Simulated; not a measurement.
SiO2: several calculations on one system

## 1. Relaxation

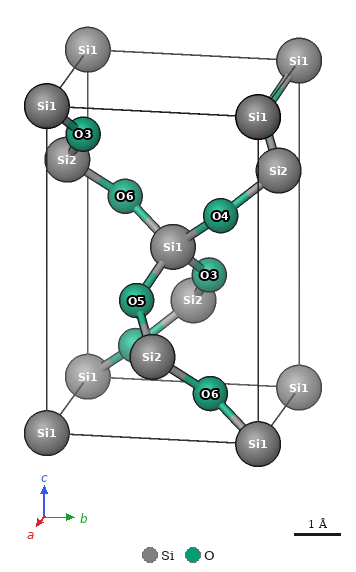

A crystal of SiO₂ (set up in I-42d), before the relaxation. A ball-and-stick model of the conventional cell (2 times the calculation's cell), seen slightly off an axis. Lengths and directions refer to the drawn axes.

Case: relaxed ecut: 650 eV.

The calculation used DFT PBE, scalar-relativistic, plane waves, PAW.

Input file:
```yaml
crystal:
  lattice:
    - [-2.37405, 2.37405, 3.744]
    - [2.37405, -2.37405, 3.744]
    - [2.37405, 2.37405, -3.744]
  atoms:
    - { symbol: Si, position: [0.0, 0.0, 0.0] }
    - { symbol: Si, position: [0.75, 0.25, 0.5] }
    - { symbol: O, position: [0.99838, 0.625, 0.87338] }
    - { symbol: O, position: [0.375, 0.24838, 0.37338] }
    - { symbol: O, position: [0.75162, 0.125, 0.12662] }
    - { symbol: O, position: [0.875, 0.00162, 0.62662] }
basis:
  ecutwfc: 650
kpoints:
  mp_grid: { grid: [8, 8, 8] }
hamiltonian:
  xc: pbe
scf:
  occupations: { method: gaussian, width: 0.02 }
output:
  forces: true
  stress: true
  eigenvalues: true
relax:
  adjacent_minimum: "off"
  f_tol: 0.01
  max_steps: 60
  cell: { stress_tol: 0.05 }
```

Command:
```bash
dft run input.yaml --threads 1 --pin off --max-ram 2560MiB --backend cpu --events-out ev --progress --plain --runs-dir out
```

> Where does the relaxation end?

The energy falls by 14.1 meV per atom in 5 accepted moves (6 points after the start). Largest force component: 0.13 eV/Å at the start, 0.0024 eV/Å at the end. The pressure goes from 3.52 to 0.00 GPa. At 1 point the geometry stayed and the basis and grid were re-selected for the new cell (energy shift of 0.2 meV per atom at most each time). The largest moves relative to the cell, 0.16 Å, are those of O3, O4, O5 and O6. O6 goes along +a. Si stays in place. Cell: a = b 4.748 → 5.028 Å (+5.9 %), c 7.488 → 7.375 Å (−1.5 %). Volume +10.5 %. Some distances before and after: Si1–O3 1.621 → 1.626 Å. Among the angles between lasting bonds that change: Si1–O6–Si2 137.6° → 147.0°. The space group stays I-42d (No. 122).

The end point in the same view:

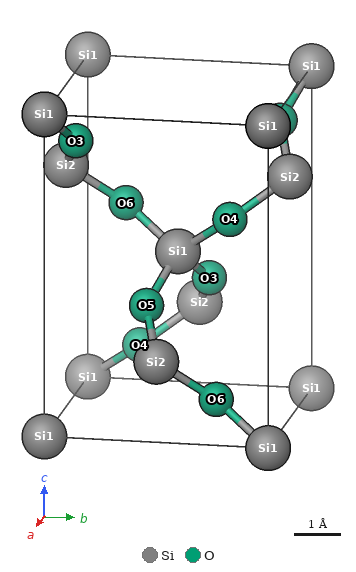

## 2. Relaxation

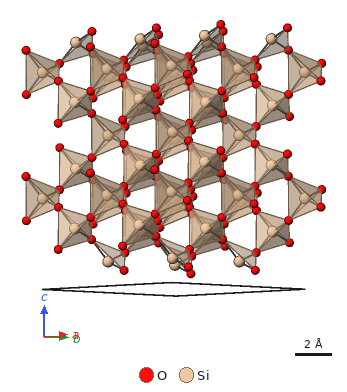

This is the input geometry for a relaxation of a slab of composition SiO$_{2}$ (cut from the I-42d phase). Style: polyhedral. Shown: the 2 × 2 repeat of the cell, outlined in the plane, without the vacuum (origin shifted), from a free direction.

Case: (1 1 0) slab, atoms relaxed. The slab is the (1 1 0) face of SiO2.

Method: DFT PBE, scalar-relativistic, plane waves, PAW.

The input:
```yaml
crystal:
  lattice:
    - [5.123051209, 0.0, 0.0]
    - [0.1908146745, 5.1194964059, 0.0]
    - [0.0, 0.0, 28.5636664587]
  atoms:
    - { symbol: O, position: [0.7960056301, 0.9539943699, 0.2625713338] }
    - { symbol: Si, position: [0.5, 0.0, 0.2822313323] }
    - { symbol: O, position: [0.4539943699, 0.2960056301, 0.3018913308] }
    - { symbol: O, position: [0.4539943699, 0.7960056301, 0.3247909531] }
    - { symbol: Si, position: [0.5, 0.5, 0.3444509516] }
    - { symbol: O, position: [0.7960056301, 0.4539943699, 0.3641109501] }
    - { symbol: O, position: [0.2960056301, 0.4539943699, 0.3870105725] }
    - { symbol: Si, position: [0.0, 0.5, 0.406670571] }
    - { symbol: O, position: [0.9539943699, 0.7960056301, 0.4263305695] }
    - { symbol: O, position: [0.9539943699, 0.2960056301, 0.4492301918] }
    - { symbol: Si, position: [0.0, 0.0, 0.4688901903] }
    - { symbol: O, position: [0.2960056301, 0.9539943699, 0.4885501888] }
    - { symbol: O, position: [0.7960056301, 0.9539943699, 0.5114498112] }
    - { symbol: Si, position: [0.5, 0.0, 0.5311098097] }
    - { symbol: O, position: [0.4539943699, 0.2960056301, 0.5507698082] }
    - { symbol: O, position: [0.4539943699, 0.7960056301, 0.5736694305] }
    - { symbol: Si, position: [0.5, 0.5, 0.593329429] }
    - { symbol: O, position: [0.7960056301, 0.4539943699, 0.6129894275] }
    - { symbol: O, position: [0.2960056301, 0.4539943699, 0.6358890499] }
    - { symbol: Si, position: [0.0, 0.5, 0.6555490484] }
    - { symbol: O, position: [0.9539943699, 0.7960056301, 0.6752090469] }
    - { symbol: O, position: [0.9539943699, 0.2960056301, 0.6981086692] }
    - { symbol: Si, position: [0.0, 0.0, 0.7177686677] }
    - { symbol: O, position: [0.2960056301, 0.9539943699, 0.7374286662] }
basis:
  ecutwfc: 420
kpoints:
  mp_grid: { grid: [5, 5, 1] }
hamiltonian:
  xc: pbe
scf:
  occupations: { method: gaussian, width: 0.05 }
output:
  forces: true
  eigenvalues: true
  write_density: true
  write_potential: true
  elf: true
  volumetric_format: npy
relax:
  adjacent_minimum: "off"
  f_tol: 0.02
  max_steps: 60
efield:
  axis: 3
  dipole_correction: true
  ramp_width: 0.04
```

Launched with:
```bash
dft run input.yaml --threads 2 --pin off --max-ram 5120MiB --backend cpu --events-out ev --progress --plain --runs-dir out
```

**Where does the relaxation end?**

The largest moves relative to the layer's centre, 0.52 Å, are those of Si2 and Si23. Si2 goes at 62° to the normal (+c side). Largest moves by element: Si 0.52 Å, O 0.20 Å. The cell doesn't change. Among the contacts that change: O1–Si2 1.626 → 1.523 Å. Among the angles between lasting bonds that change: O22–Si23–O24 110.9° → 128.1°, O21–Si23–O24 108.8° → 125.8°, Si20–O22–Si23 146.9° → 134.6°. Over 7 accepted moves (8 points after the start) the energy falls by 2.413 eV per cell of the calculation. Largest force component: 5.4 eV/Å at the start, 0.014 eV/Å at the end. 1 step only repeated the SCF at the same geometry.

Step by step:

```tsv
step	E − E(0), meV/atom	largest force component, eV/Å	note
0	0.00	5.4299	
1	-45.60	4.7350	
2	-86.89	1.5811	
3	-99.77	0.2402	
4	-100.05	0.2715	
5	-100.18	0.5196	
6	-100.54	0.0389	
7	-100.54	0.0395	same geometry, SCF repeated
8	-100.55	0.0136
```

The end point in the same view:

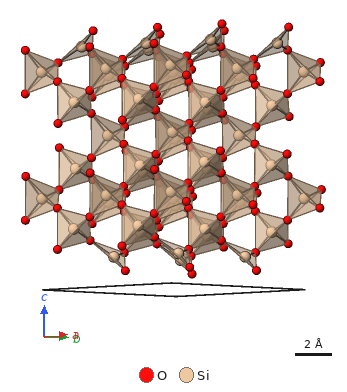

## 3. Scan

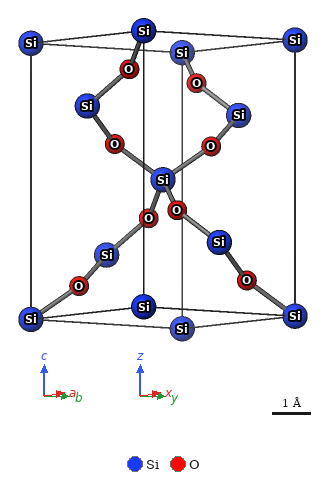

Energy scan for crystalline SiO2 (I-42d), in which Si1 (one in each cell of 6 atoms) is moved over the plane of the Cartesian directions [1 1 0] and z, all else fixed. The picture shows the reference cell. Style: ball-and-stick. Shown: the conventional cell (2 times the calculation's cell), nearly along the normal of the scanned plane. Lengths and directions refer to the drawn axes.

These are results of an electronic-structure code, DFT PBE, scalar-relativistic, plane waves, PAW, not measurements. (plane-wave cutoff 420 eV; k-point mesh 6 × 6 × 6; occupations gaussian; smearing width 0.05 eV; no spin polarisation). Energies (free energies at the smearing named) are counted from the relaxed crystal.

```
Si O
1.0
    -2.51337    2.51337    3.68939
     2.51337   -2.51337    3.68939
     2.51337    2.51337   -3.68939
Si O
2 4
Direct
  0.00000 0.00000 0.00000
  0.75000 0.25000 0.50000
  0.96701 0.62500 0.84201
  0.37500 0.21701 0.34201
  0.78299 0.12500 0.15799
  0.87500 0.03299 0.65799
```

Give the energy at each point on a grid with rows −0.20, −0.10, 0.00, 0.10, 0.20 and columns −0.20, −0.10, 0.00, 0.10, 0.20 (displacement along [1 1 0] (Å); displacement along z (Å)).

Answer. Rows: displacement along [1 1 0] (Å); columns: displacement along z (Å); values in eV/cell.

|  | −0.20 | −0.10 | 0.00 | 0.10 | 0.20 |
| --- | --- | --- | --- | --- | --- |
| −0.20 | 1.39 | 0.89 | 0.86 | 1.34 | 2.33 |
| −0.10 | 0.97 | 0.38 | 0.21 | 0.49 | 1.19 |
| 0.00 | 0.82 | 0.21 | 0.00 | 0.21 | 0.82 |
| 0.10 | 0.97 | 0.38 | 0.21 | 0.49 | 1.19 |
| 0.20 | 1.39 | 0.89 | 0.86 | 1.34 | 2.33 |

In pairs of (displacement along [1 1 0] (Å); displacement along z (Å)): the lowest computed point lies at (0.00, 0.00) (0.00 eV/cell), the highest at (−0.20, 0.20), (0.20, 0.20) (2.33 eV/cell).  Over the ranges scanned the energy rises by about as much along both axes.

Wall times, where recorded: PBE single point (13 runs, 6 atoms), 4.7 to 16 s each on 1 to 2 threads of Arm Neoverse V2; PBE cell relaxation (6 atoms), 2.5 min on one thread of Arm Neoverse V1; PBE relaxation (24 atoms), 8.6 min on 2 threads of Arm Neoverse V2. Each time covers all that its run computed. The hosts were shared, so the times are rough. The program was a development build.
